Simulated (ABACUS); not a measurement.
**Geometry relaxation, with input and output: W (part 3 of 3)**

Continued. System: W (Im-3m, 1 atom in the cell). Method: Kohn-Sham DFT of a periodic cell, BLYP, SPMS ONCV 1.0 PBE, no spin polarisation (ABACUS 3.10.1); cutoff 1006.82 eV, 10×10×10 k-mesh, fermi-dirac of 0.05 eV. The structure derives from an entry of the Crystallography Open Database.

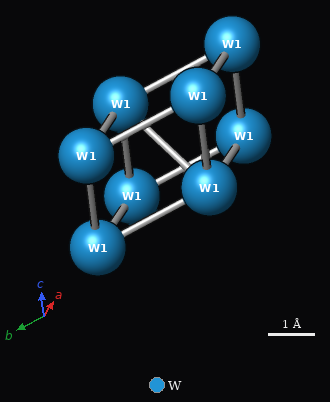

The geometry at step 3 of the log (ball-and-stick view of the cell of the calculation, seen at an oblique angle; atoms are numbered from 1 in the order of the input).

## Output, continued
```
 Lattice vectors: (Cartesian coordinate: in unit of a_0)
            -0.587599           +0.587599           +0.587599
            +0.587599           -0.587599           +0.587599
            +0.587599           +0.587599           -0.587599
 Reciprocal vectors: (Cartesian coordinate: in unit of 2 pi/a_0)
            +0.000000           +0.850920           +0.850920
            +0.850920           +0.000000           +0.850920
            +0.850920           +0.850920           +0.000000

 -------------------------------------------
 STEP OF RELAXATION : 6
 -------------------------------------------

[... set-up of the moved cell ...]

 PW ALGORITHM --------------- ION=   6  ELEC=   1--------------------------------
 Notice: Threshold on eigenvalues was too large.
 hsover_error=0.140000 > DRHO=0.000027
 Origin diag ethr = 0.010000
 New diag ethr = 0.000000

 Density error is 0.000020774277
                          Error Threshold = 0.000000193691
----------------------------------------------------------
     Energy           Rydberg                 eV
----------------------------------------------------------
 E_KohnSham     -151.4133657212      -2060.0845271658
 E_Harris       -151.4401526273      -2060.4489817216
 E_Fermi        1.5929073169         21.6726158955
----------------------------------------------------------

[... 2 further cycles ...]
 PW ALGORITHM --------------- ION=   6  ELEC=   4--------------------------------

 Density error is 0.000000000255
                          Error Threshold = 0.000000000287
----------------------------------------------------------
     Energy           Rydberg                 eV
----------------------------------------------------------
 E_KohnSham     -151.4133699962      -2060.0845853301
 E_KS(sigma->0) -151.4131814928      -2060.0820206106
 E_Harris       -151.4134020746      -2060.0850217796
 E_band         -7.0593157141        -96.0469176924
 E_one_elec     -20.3096930504       -276.3275501158
 E_Hartree      17.8916882230        243.4289066722
 E_xc           -31.8039867864       -432.7154394118
 E_Ewald        -117.1910013757      -1594.4653730358
 E_entropy(-TS) -0.0003770067        -0.0051294388
 E_descf        0.0000000000         0.0000000000
 E_exx          0.0000000000         0.0000000000
 E_Fermi        1.5921337235         21.6620906182
----------------------------------------------------------

 charge density convergence is achieved
 final etot is -2060.08458533007 eV
 EFERMI = 21.66209061821 eV

 STATE ENERGY(eV) AND OCCUPATIONS    NSPIN == 1
 1/12 kpoint (Cartesian) = 0.00000 0.00000 0.00000 (1157 pws)
       1     -52.744570       0.002000
       2     -16.342735       0.002000
       3     -16.342735       0.002000
       4     -16.342735       0.002000
       5      12.362294       0.002000
       6      20.328038       0.002000
       7      20.328038       0.002000
       8      20.328038       0.002000
       9      23.648444       0.000000
      10      23.648444       0.000000
      11      36.130802       0.000000

 2/12 kpoint (Cartesian) = 0.08509 -0.08509 0.00000 (1145 pws)
       1     -52.734523       0.024000
       2     -16.452862       0.024000
       3     -16.377806       0.024000
       4     -16.343058       0.024000
       5      12.810758       0.024000
       6      20.074017       0.024000
       7      20.263738       0.024000
       8      20.761551       0.024000
       9      23.293211       0.000000
      10      23.657181       0.000000
      11      36.468408       0.000000

 3/12 kpoint (Cartesian) = 0.17018 -0.17018 0.00000 (1143 pws)
       1     -52.708146       0.024000
       2     -16.733778       0.024000
       3     -16.468580       0.024000
       4     -16.343936       0.024000
       5      13.986805       0.024000
       6      19.473296       0.024000
       7      19.959317       0.024000
       8      22.013576       0.000021
       9      22.970750       0.000000
      10      23.732859       0.000000
      11      36.695403       0.000000

 4/12 kpoint (Cartesian) = 0.25528 -0.25528 0.00000 (1144 pws)
       1     -52.675399       0.024000
       2     -17.067431       0.024000
       3     -16.578763       0.024000
       4     -16.345086       0.024000
       5      15.237438       0.024000
       6      18.827646       0.024000
       7      19.934465       0.024000
       8      23.224070       0.000000
       9      23.914261       0.000000
      10      23.943263       0.000000
      11      35.368951       0.000000

 5/12 kpoint (Cartesian) = 0.34037 -0.34037 0.00000 (1146 pws)
       1     -52.648789       0.024000
       2     -17.327445       0.024000
       3     -16.666332       0.024000
       4     -16.346070       0.024000
       5      15.677101       0.024000
       6      18.363149       0.024000
       7      21.159611       0.023999
       8      23.561962       0.000000
       9      24.234899       0.000000
      10      26.022175       0.000000
      11      33.098604       0.000000

 6/12 kpoint (Cartesian) = 0.42546 0.42546 0.85092 (1148 pws)
       1     -52.638597       0.012000
       2     -17.424598       0.012000
       3     -16.699421       0.012000
       4     -16.346458       0.012000
       5      15.677552       0.012000
       6      18.196739       0.012000
       7      22.331348       0.000000
       8      23.480533       0.000000
       9      24.385589       0.000000
      10      27.130678       0.000000
      11      31.709719       0.000000

[... levels at 6 further k points ...]

------------------------------------------------------------------------------------------
 TOTAL-FORCE (eV/Angstrom)
------------------------------------------------------------------------------------------
                        W1         0.0000000000         0.0000000000         0.0000000000
------------------------------------------------------------------------------------------

----------------------------------------------------------------
 TOTAL-STRESS (KBAR)
----------------------------------------------------------------
        -0.0458802938         0.0000000000         0.0000000000
         0.0000000000        -0.0458802938        -0.0000000000
        -0.0000000000        -0.0000000000        -0.0458802938
----------------------------------------------------------------
 TOTAL-PRESSURE: -0.045880 KBAR

 Largest gradient in force is 0.000000 eV/A.
 Threshold is 0.005000 eV/A.

 Largest gradient in stress is 0.045880 kbar.
 Threshold is 0.200000 kbar.

 Relaxation is converged!

 --------------------------------------------
 !FINAL_ETOT_IS -2060.0845853300661474 eV
 --------------------------------------------
```

## Trajectory as extended XYZ (Å, eV, eV/Å), 6 frames, from step=0 to step=5
```
1
Lattice="-1.5823 1.5823 1.5823 1.5823 -1.5823 1.5823 1.5823 1.5823 -1.5823" Properties=species:S:1:pos:R:3:forces:R:3 step=0 energy=-2060.04253 pressure_GPa=16.48
W     0.0000    0.0000    0.0000    0.0000   0.0000   0.0000
1
Lattice="-1.7113 1.7113 1.7113 1.7113 -1.7113 1.7113 1.7113 1.7113 -1.7113" Properties=species:S:1:pos:R:3:forces:R:3 step=1 energy=-2059.66959 pressure_GPa=-33.64
W     0.0000    0.0000    0.0000    0.0000   0.0000   0.0000
1
Lattice="-1.6127 1.6127 1.6127 1.6127 -1.6127 1.6127 1.6127 1.6127 -1.6127" Properties=species:S:1:pos:R:3:forces:R:3 step=2 energy=-2060.08432 pressure_GPa=-1.19
W     0.0000    0.0000    0.0000    0.0000   0.0000   0.0000
1
Lattice="-1.6127 1.6127 1.6127 1.6127 -1.6127 1.6127 1.6127 1.6127 -1.6127" Properties=species:S:1:pos:R:3:forces:R:3 step=3 energy=-2060.08432 pressure_GPa=-1.20
W     0.0000    0.0000    0.0000    0.0000   0.0000   0.0000
1
Lattice="-1.6041 1.6041 1.6041 1.6041 -1.6041 1.6041 1.6041 1.6041 -1.6041" Properties=species:S:1:pos:R:3:forces:R:3 step=4 energy=-2060.08257 pressure_GPa=3.35
W     0.0000    0.0000    0.0000    0.0000   0.0000   0.0000
1
Lattice="-1.6104 1.6104 1.6104 1.6104 -1.6104 1.6104 1.6104 1.6104 -1.6104" Properties=species:S:1:pos:R:3:forces:R:3 step=5 energy=-2060.08459 pressure_GPa=-0.00
W     0.0000    0.0000    0.0000    0.0000   0.0000   0.0000
```

The run was set up as follows.

## The input
```
INPUT_PARAMETERS
suffix              W
calculation         cell-relax
basis_type          pw
pseudo_dir          ./
symmetry            1
dft_functional      GGA_X_B88+GGA_C_LYP
ecutwfc             74
pseudo_rcut         10
nspin               1
nbands              11
ks_solver           dav
smearing_method     fd
smearing_sigma      0.00367493
scf_thr             1e-08
scf_nmax            100
mixing_type         broyden
mixing_beta         0.7
cal_force           1
cal_stress          1
relax_nmax          60
force_thr_ev        0.005
relax_method        cg
out_stru            1
stress_thr          0.2
kpar                4
```

## File STRU
```
ATOMIC_SPECIES
W 183.8400 74_W_14_2.3_2.5_pbe_n_v1.0.upf

LATTICE_CONSTANT
5.1791760466

LATTICE_VECTORS
-0.5773502692 0.5773502692 0.5773502692
0.5773502692 -0.5773502692 0.5773502692
0.5773502692 0.5773502692 -0.5773502692

ATOMIC_POSITIONS
Cartesian

W
0.0
1
0.0000000000 0.0000000000 0.0000000000 1 1 1
```

## File KPT
```
K_POINTS
0
Gamma
10 10 10 0 0 0
```

Command:
```bash
OMP_NUM_THREADS=1 mpirun -np 4 abacus > log
```

## Key numbers

```csv
quantity,value
outcome,converged
space group (tolerance 0.01 Å),Im-3m (229)
electrons treated,14
free energy,−2060.0846 eV
Fermi energy,21.662 eV
gap on the k-point mesh,none (metallic)
pressure,0.00 GPa
final volume,16.71 Å³
largest force (length of the vector) at the end,under 0.001 eV/Å
final cell,"a = 2.789 Å, b = 2.789 Å, c = 2.789 Å, α = 109.47°, β = 109.47°, γ = 109.47°"
hardware,"4 threads of Intel Xeon (Sapphire Rapids), 16 GiB of memory available, shared host"
```

Spin–orbit coupling is left out, which matters for W.
